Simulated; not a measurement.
**Ta2N: single-point calculation**

The run: single-point calculation of Ta2N (P-3m1, 3 atoms in the cell). Method and program: DFT PBE, scalar-relativistic, plane waves, PAW, no spin polarisation.

The structure derives from a Materials Project entry. It belongs to a series of runs on one base structure; here: strain +0.050 along x and y, +0.025 along z, atoms carried along. Figures and captions count atoms from 1; the log counts them from 0 in places.

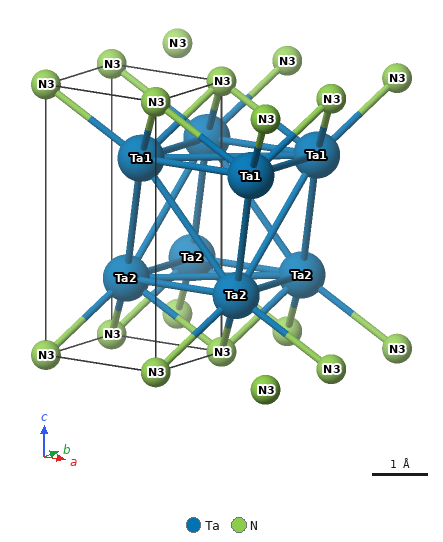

Figure 1. The input geometry (ball-and-stick view of the cell of the calculation, repeated 2 × 2 × 1, seen slightly off an axis; atoms are numbered from 1 in the order of the input). An atom can appear more than once, as a periodic image.

**Summary**

- outcome: converged
- space group (tolerance 0.01 Å): P-3m1 (164)
- electrons treated: 31
- free energy: −20250.4298 eV
- Fermi energy: 17.188 eV
- gap on the k-point mesh: none (metallic)
- pressure: −26.23 GPa
- largest force (length of the vector): 0.675 eV/Å
- hardware: 2 threads of Intel Xeon @ 2.90GHz (Ice Lake), 192 GiB of memory available, shared host
- wall time: 12 s (CPU time 24 s)
- peak memory: 0.56 GiB

**Notes**

Spin–orbit coupling is left out, which matters for Ta. The cell holds an odd number of electrons but the run has no spin polarisation. The cell is under a tension of 26 GPa at this level, so it is not at its volume of zero pressure.

**Input file**
```yaml
crystal:
  lattice:
    - [3.2561970584, 0.0, 0.0]
    - [-1.6280985292, 2.8199493723, 0.0]
    - [0.0, 0.0, 5.0039373139]
  atoms:
    - { symbol: Ta, position: [0.6666666667, 0.3333333333, 0.7449050322] }
    - { symbol: Ta, position: [0.3333333333, 0.6666666667, 0.2550949678] }
    - { symbol: "N", position: [0.0, 0.0, 0.0] }
basis:
  ecutwfc: 420
kpoints:
  mp_grid: { grid: [18, 18, 10] }
hamiltonian:
  xc: pbe
scf:
  occupations: { method: gaussian, width: 0.15 }
output:
  forces: true
  stress: true
  eigenvalues: true
  write_density: true
  write_potential: true
  elf: true
  volumetric_format: npy
```

Launched with:
```bash
dft run input.yaml --threads 2 --pin off --max-ram 5120MiB --backend cpu --events-out ev --progress --plain --runs-dir out
```

**The program's output**
```
Engine: dft, x86_64-unknown-linux-gnu
Pseudopotentials: kind: paw
Pseudopotential: Ta, paw, valence charge 13, recommended cutoff 420 eV (normal), Ta.paw
Pseudopotential: N, paw, valence charge 5, recommended cutoff 420 eV (normal), N.paw
Functional definition: PBE
  parameter kappa = 0.804
  parameter beta = 0.06672455060314922
  exchange = pbe_x(kappa = kappa, mu = beta*pi^2/3)
  correlation = pbe_c(beta = beta)
Crystal: 3 atoms, lattice volume = 45.948 Å³
Basis set: ecut = 420 eV, 905 PW (Γ), exchange–correlation on 48×48×72 points (8 copies of the dense FFT grid, shifted against one another)
Bands: 20, of which v1, the nominal top of the filled ones, is band 16 counted from 1 (15 counted from 0)
Symmetry: 12 space group operations
Space group: P-3m1 (ITA 164), of the structure as read, at distance tolerance 3.6e-5 Å
k-points: 330 of 3240
Non-local potential: Ta, projectors of the file, l = 0: 3, l = 1: 2, l = 2: 2, l = 3: 1
Non-local potential: N, projectors of the file, l = 0: 2, l = 1: 2, l = 2: 1
PAW form: soft (Blöchl's): semilocal exchange-correlation on the pseudo side does not see the compensation charge
PAW one-centre angular grid: Ta, 590 points (default); XC on 64 Gauss nodes
PAW one-centre angular grid: N, 110 points (default); XC on 64 Gauss nodes
Initial density: superposition of atomic densities (neutral atoms: chi_scale 0, normalization atom), corrected by the library's trained network
Initial wavefunctions: pseudopotential atomic-orbital guess
Functional: x = pbe(κ = 0.804, μ = 0.2195149727645171), c = pbe(β = 0.06672455060314922)
SCF iter   1: F=—  HF=-20250.430631 eV  |F-HF|=—  |Δ(HF+E_count)|=         —  Δρ=4.76e-3  dr2=7.44e-3  ethr=1.77e-3  ⟨swp⟩=5.0  Hψ=28956  notcnv=0
preconditioner: auto → Kerker (q_TF=auto, 2.555 Å⁻¹)  [metal: Δε(μ)=0.002 eV  Ē_g=7.556 eV  σ=0.150 eV  W_gap=0.01  n_scr=10 (ndim 8)  ℏωp=21.2 eV  f_vac=0.000  D(μ)=1.41/eV (n_scr^D=8)]
SCF iter   2: F=—  HF=-20250.430021 eV  |F-HF|=—  |Δ(HF+E_count)|=   6.11e-4  Δρ=2.91e-3  dr2=3.09e-3  ethr=2.40e-5  ⟨swp⟩=1.2  Hψ=9415  notcnv=0
SCF iter   3: F=—  HF=-20250.429828 eV  |F-HF|=—  |Δ(HF+E_count)|=   1.93e-4  Δρ=3.97e-4  dr2=7.04e-5  ethr=9.98e-6  ⟨swp⟩=3.0  Hψ=10988  notcnv=0
SCF iter   4: F=—  HF=-20250.429836 eV  |F-HF|=—  |Δ(HF+E_count)|=   8.22e-6  Δρ=7.58e-5  dr2=3.61e-6  ethr=2.27e-7  ⟨swp⟩=2.9  Hψ=10363  notcnv=0
SCF iter   5: F=—  HF=-20250.429836 eV  |F-HF|=—  |Δ(HF+E_count)|=   2.37e-7  Δρ=2.44e-5  dr2=2.31e-7  ethr=1.16e-8  ⟨swp⟩=2.1  Hψ=8396  notcnv=0
SCF iter   6: F=-20250.429836 eV  HF=-20250.429836 eV  |F-HF|=6.06e-9  |Δ(HF+E_count)|=   9.94e-9  Δρ=4.61e-6  dr2=1.19e-8  ethr=3.23e-10  ⟨swp⟩=9.7  Hψ=43358  notcnv=0
SCF 1 converged in 6 iterations: F = -20250.429836 eV  dr2 = 1.19e-8
  greatest PAW one-centre occupation: 0.999 electrons in one spin orbital (limit 2), on the Ta atom at site 1 (counted from 0), in its partial waves of l = 0
SCF converged after 6 iterations
Free energy (F): -20250.429836 eV
Harris-Foulkes:  -20250.429836 eV  (|F-HF|=6.06e-9)
Internal energy: -20250.414072 eV  (E = F + TS)
E sigma→0 (E₀):  -20250.421954 eV
Entropy (-TS):   -0.015764 eV (-5.255 meV/atom)
Fermi energy:    17.188200 eV
--- Per-component energies (eV) ---
  E_band       = -252.149149
  E_kinetic    = 851.833050
  E_local      = -1389.974925  (includes V_loc(G=0)·N_el)
  E_nonlocal   = 71.156652
  E_hartree    = 469.135243
  E_xc         = -493.940171
  E_vxc        = -480.464815  (∫ρ·V_xc dr)
  E_paw        = -16918.668039  (= ΣΔE_a)
  E_vpaw       = -242.969455  (= ΣTr[D̂ρ^β])
  E_aug_tail   = 0.000381  (compensation charges beyond the density's cutoff)
  E_ewald      = -2839.956263
  E_smearing   = -0.015764  (= −TS)
  E_closure    = 0.000000  (closes the sum)
  Σ components = -20250.429836   (vs F -20250.429836, Δ=0.00e0)
--- Forces (eV/Å), atoms counted from 1 ---
  atom   1  Ta     0.00000000     0.00000000     0.67472789
  atom   2  Ta    -0.00000000    -0.00000000    -0.67472789
  atom   3  N      0.00000000     0.00000000     0.00000000
  max |Σ_I F_I| component: 1.11e-16 eV/Å
--- Stress (GPa, compression-positive) ---
      -27.275458       0.000000       0.000000
       -0.000000     -27.275458      -0.000000
        0.000000      -0.000000     -24.131366
  P = ⅓ Tr σ = -26.2274 GPa (-262.274 kbar)
--- Band table (eV; the first three rows and the last of 330) ---
  k-point 0: bands = ["-51.6973", "-51.6502", "-18.4601", "-18.0386", "-18.0386", "-17.9437", "-17.9437", "-17.8131", "0.4782", "9.6205", "11.7310", "11.7310", "12.2721", "16.7912", "17.0063", "17.0063", "17.3375", "17.3375", "17.4591", "18.1772"]
  k-point 1: bands = ["-51.6961", "-51.6513", "-18.4451", "-18.0363", "-18.0363", "-17.9460", "-17.9460", "-17.8299", "0.4922", "9.5352", "11.7148", "11.7148", "12.4295", "16.5650", "16.8973", "16.8973", "17.3988", "17.3988", "17.6947", "18.3720"]
  k-point 2: bands = ["-51.6928", "-51.6546", "-18.4014", "-18.0299", "-18.0299", "-17.9525", "-17.9525", "-17.8781", "0.5296", "9.3380", "11.6743", "11.6743", "12.8452", "16.1838", "16.6404", "16.6404", "17.6896", "17.6896", "18.0812", "18.7561"]
  k-point 329: bands = ["-51.6533", "-51.6533", "-18.3545", "-18.3545", "-18.2608", "-18.2414", "-17.9394", "-17.9394", "1.2756", "10.2266", "10.2266", "11.3962", "15.0920", "15.3524", "15.3524", "17.8137", "17.8164", "17.8164", "20.5002", "20.5002"]
```

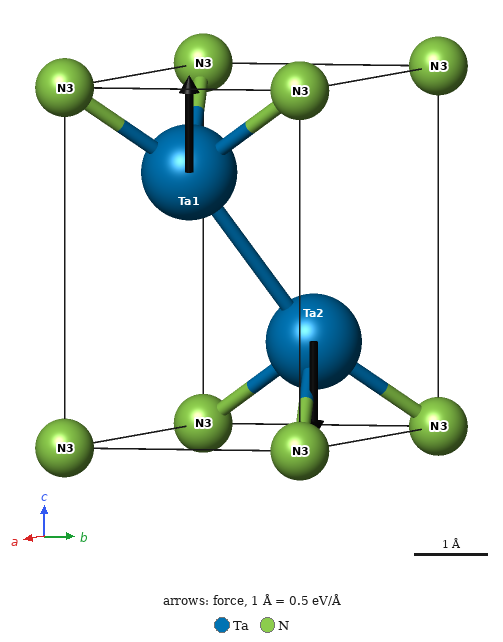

Figure 2. Forces on the atoms as black arrows (ball-and-stick view of the cell of the calculation, seen at an oblique angle; atoms are numbered from 1 in the order of the input). The largest act on Ta1, Ta2 (0.67 eV/Å). The geometry is not a stationary point of this energy.

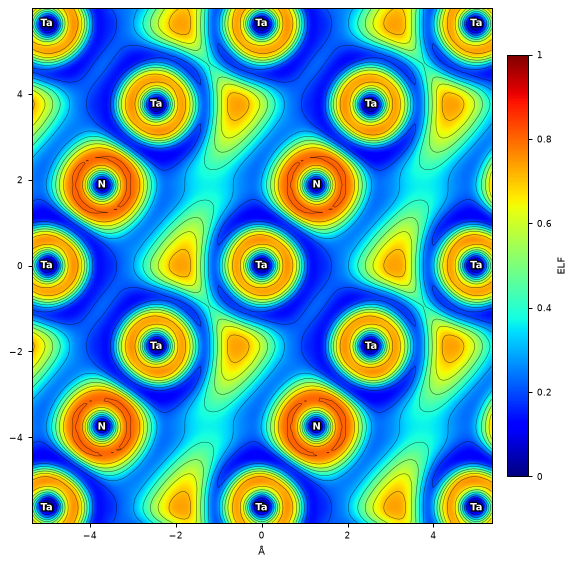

Figure 3. Electron localisation function on the (110) plane of the conventional cell. The section cuts through Ta and N sites. Ta–N (2.27 Å): the ELF is about 0.20 at the midpoint; no shared pair; the contact is polar. Ta–Ta (3.09 Å): the ELF is about 0.40 at the midpoint (no shared electron pair). Ta–Ta (3.17 Å): the ELF is about 0.20 at the midpoint; no localised pair between them.  The strong features right at Ta lie inside the PAW spheres (semicore, d or f shells) and say nothing about bonding. The fields are those of the smooth PAW valence density.

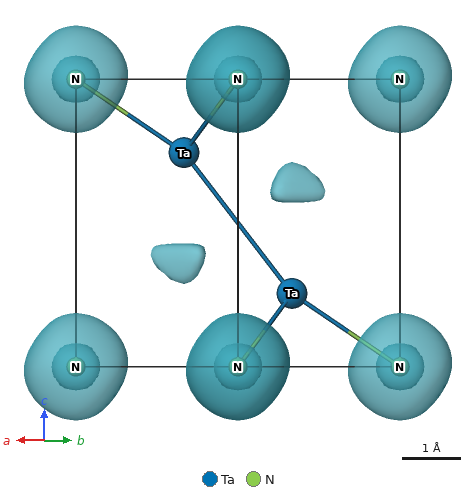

Figure 4. Isosurface of the electron localisation function at 0.65 (cyan), seen along [110]. Core shells and regions of very low density are left out. Sticks mark near contacts. The outline is the cell set on symmetry axes. Along the contacts the grid gives the following. Ta–N (2.27 Å): the ELF is about 0.20 at the midpoint (a polar contact without a shared pair, in a metal). Ta–Ta (3.09 Å): the ELF is about 0.40 at the midpoint (no shared electron pair).
